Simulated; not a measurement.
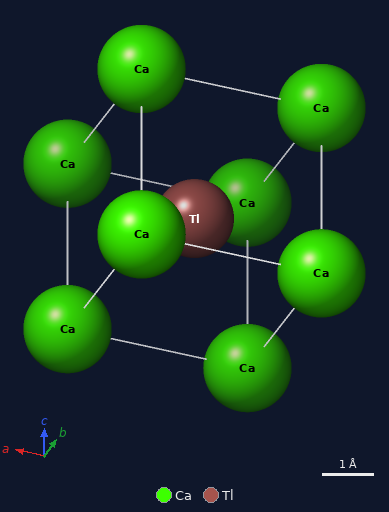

Starting structure of a crystal of CaTl (a generated structure, set up in Pm-3m). A spheres-only model of the cell of the calculation, seen from a free direction.

Case: Sr → Ca on all its sites, cell and atoms relaxed.

Method: DFT PBEsol, scalar-relativistic, plane waves, PAW.

Input
```yaml
crystal:
  lattice:
    - [3.8639211938, 0.0, 0.0]
    - [0.0, 3.8639211938, 0.0]
    - [0.0, 0.0, 3.8639211938]
  atoms:
    - { symbol: Ca, position: [0.0, 0.0, 0.0] }
    - { symbol: Tl, position: [0.5, 0.5, 0.5] }
basis:
  ecutwfc: 420
kpoints:
  mp_grid: { grid: [12, 12, 12] }
hamiltonian:
  xc: pbesol
scf:
  occupations: { method: gaussian, width: 0.1 }
output:
  forces: true
  stress: true
  eigenvalues: true
relax:
  adjacent_minimum: "off"
  f_tol: 0.01
  max_steps: 60
  cell: { stress_tol: 0.1 }
```

Command:
```bash
dft run input.yaml --threads 1 --pin off --max-ram 2560MiB --backend cpu --events-out ev --progress --plain --runs-dir out
```

> What does the optimiser find from here?

The energy falls by 7.5 meV per cell of the calculation in 2 accepted moves (3 points after the start). All forces vanish by symmetry, so only the cell relaxes. Pressure: −1.17 GPa at the start and 0.02 GPa at the end. At 1 point the geometry stayed and the basis and grid were re-selected for the new cell (energy shift of 0.3 meV per cell of the calculation at most each time). The atoms keep their places relative to the cell (all moves are under 0.005 Å). The drawn cell changes as follows: a = b = c 3.864 → 3.819 Å (−1.2 %); the volume changes by −3.5 %. Among the contacts that change: Ca1–Tl2 3.346 → 3.307 Å. The space group stays Pm-3m (No. 221). Cost: 14 s on 1 thread of Arm Neoverse V2, with other jobs on the host, peak memory 0.36 GiB.

History of the run:

| step | E − E(0), meV/atom | pressure, GPa | volume, Å³/atom | note |
| --- | --- | --- | --- | --- |
| 0 | 0.00 | -1.17 | 28.844 |  |
| 1 | -3.70 | -0.24 | 28.044 |  |
| 2 | -3.88 | 0.02 | 27.841 |  |
| 3 | -3.73 | 0.02 | 27.841 | same geometry, new basis |

The end point in the same view:

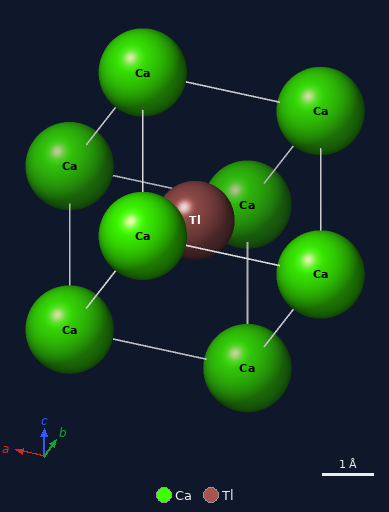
